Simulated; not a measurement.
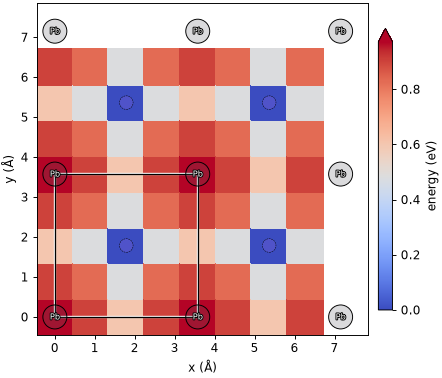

Energy landscape of Cu on a LiPb(100) slab cut from the Pm-3m phase (6 atoms of substrate and one adsorbate in a 1 × 1 cell). 
- One Cu atom a 1 × 1 cell is placed over a mesh of places on the rigid (1 0 0) surface, and only its height is relaxed.
- Places are given modulo a cell vector. The map is drawn in real space over the plane of the surface.
- Grid: 4 × 4 points.
- All energies are given in eV relative to the lowest grid point.
- With one adsorbate in each 1 × 1 cell, its nearest image is 3.6 Å away, so neighbouring adsorbates interact.
- These are results of DFT PBE, scalar-relativistic, plane waves, PAW, not measurements.

In the figure: one coloured cell a grid point, labelled circles for the atoms of the top layer and small ones for the second layer, the outline of one cell of the 2 × 2 shown, one colour for all values above the top of the scale. 

Q: Describe this landscape.

A: The lowest grid point is at a fourfold hollow over a second-layer Li atom, (2/4, 2/4) of the cell vectors. The highest grid point, the top site over a surface Pb atom, (0/4, 0/4) of the cell vectors, lies 0.97 eV above the lowest. At the lowest point the adsorbate has 1 Li at 2.80 Å and 4 Pb at 2.74 Å as nearest neighbours, at the highest 1 Pb at 2.56 Å. Its relaxed height above the top atom is 1.05 Å at the lowest and 2.56 Å at the highest point.

The values on the grid:

```tsv
place along a₂ ↓, place along a₁ →	0/4	1/4	2/4	3/4
3/4	0.90	0.83	0.48	0.83
2/4	0.60	0.48	0.00	0.48
1/4	0.90	0.83	0.48	0.83
0/4	0.97	0.90	0.60	0.90
```
